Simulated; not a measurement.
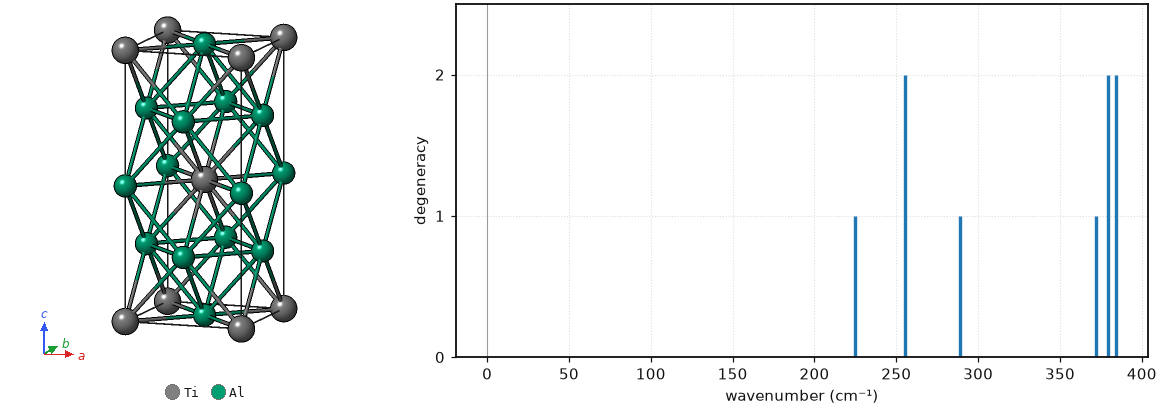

How it was computed, with an electronic-structure code: harmonic phonon frequencies at the zone centre with atoms at rest in the given cell, without the long-range term of polar modes, the three translations left out, imaginary frequencies are negative; plane waves with PAW datasets, Γ-centred k mesh. Level: PBE, no spin polarisation.

- wave cutoff: 420 eV
- k mesh: 16×16×16
- occupations: Fermi–Dirac
- smearing width: 0.15 eV
- pressure: 11 GPa
- phonon method: linear response

Starting cell:
```
CELL_PARAMETERS angstrom
-1.87177 1.87177 4.17225
1.87177 -1.87177 4.17225
1.87177 1.87177 -4.17225
ATOMIC_POSITIONS crystal
Ti 0.00000 0.00000 0.00000
Al 0.50000 0.50000 0.00000
Al 0.75000 0.25000 0.50000
Al 0.25000 0.75000 0.50000
```

Figure. Zone-centre optical phonon frequencies (the three acoustic modes are left out) for TiAl₃, space group I4/mmm (No. 139). The conventional cell is drawn beside the plot.

No frequency is imaginary, so the structure is stable to these displacements (zone-boundary modes weren't tested here). The highest mode lies at 384.5 cm⁻¹. The optical modes lie at 224.5, 255.4 (×2), 288.8, 372.2, 379.1 (×2), 384.5 (×2) cm⁻¹.

Note: metal sensitive to the k mesh.

Cost: the PBE phonon run behind this took 4.4 min on one thread of Intel Xeon Platinum 8488C (Sapphire Rapids), with a peak memory of 2.1 GiB. Launch command: `dft run input.yaml --threads 1 --pin off --max-ram 3072MiB --backend cpu --events-out ev --progress --plain --runs-dir out`. The host was shared, so the time is rough. The program was a development build.
